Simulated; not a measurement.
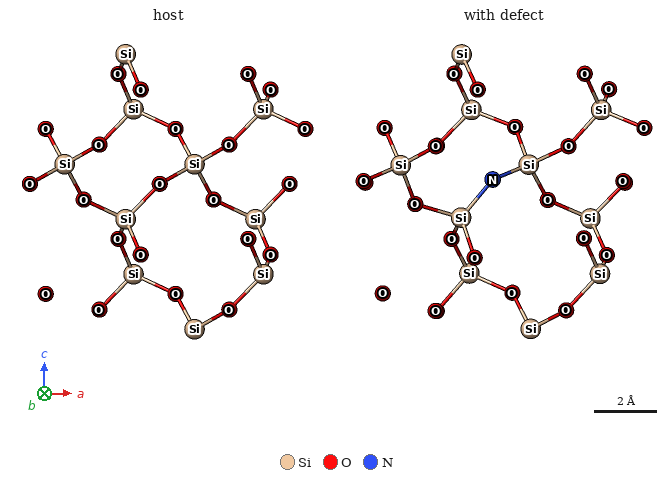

Left: perfect SiO$_{2}$. Right: the same region with one point defect, after relaxing the atoms in a supercell of 54 sites. The picture is a ball-and-stick view of the atoms within 5.4 Å of one point, in a slice 5.0 Å thick across the line of sight, seen along the b axis.

These are results of DFT, PBE, plane-wave PAW, default files, scalar-relativistic, not measurements. Set-up: plane-wave cutoff 420 eV; k-point mesh 3 × 3 × 2; occupations fermi dirac; smearing width 0.01 eV; no spin polarisation. A uniform background neutralises the charged cell. The axes drawn are those of the host's conventional cell.

**What kind of defect was made?**

An oxygen atom is replaced by nitrogen.

The charge state of the cell is −1.

**How does the lattice respond?**

In the host the O atom has 2 Si at 1.61 Å; the N atom ends with 2 Si at 1.62 Å. Of the host's atoms, an oxygen atom moves furthest from its site, by 0.21 Å. The N atom itself moves about 0.23 Å from where it was put, the exact value depending on how a shift of the host is counted. Relaxing the atoms from the host's sites lowers the energy by 1.09 eV.

Limits of the set-up: the cell is charged, on a uniform background, and energies carry no finite-size correction.

Timing: the run behind this (54 atoms in its input) needed 17 min of wall time on one thread of Arm Neoverse V2, with a peak memory of 1.9 GiB. Command: `dft run input.yaml --threads 1 --pin off --max-ram 3072MiB --backend cpu --events-out ev --progress --plain --runs-dir out`. The machine was shared, and the program was a development build.
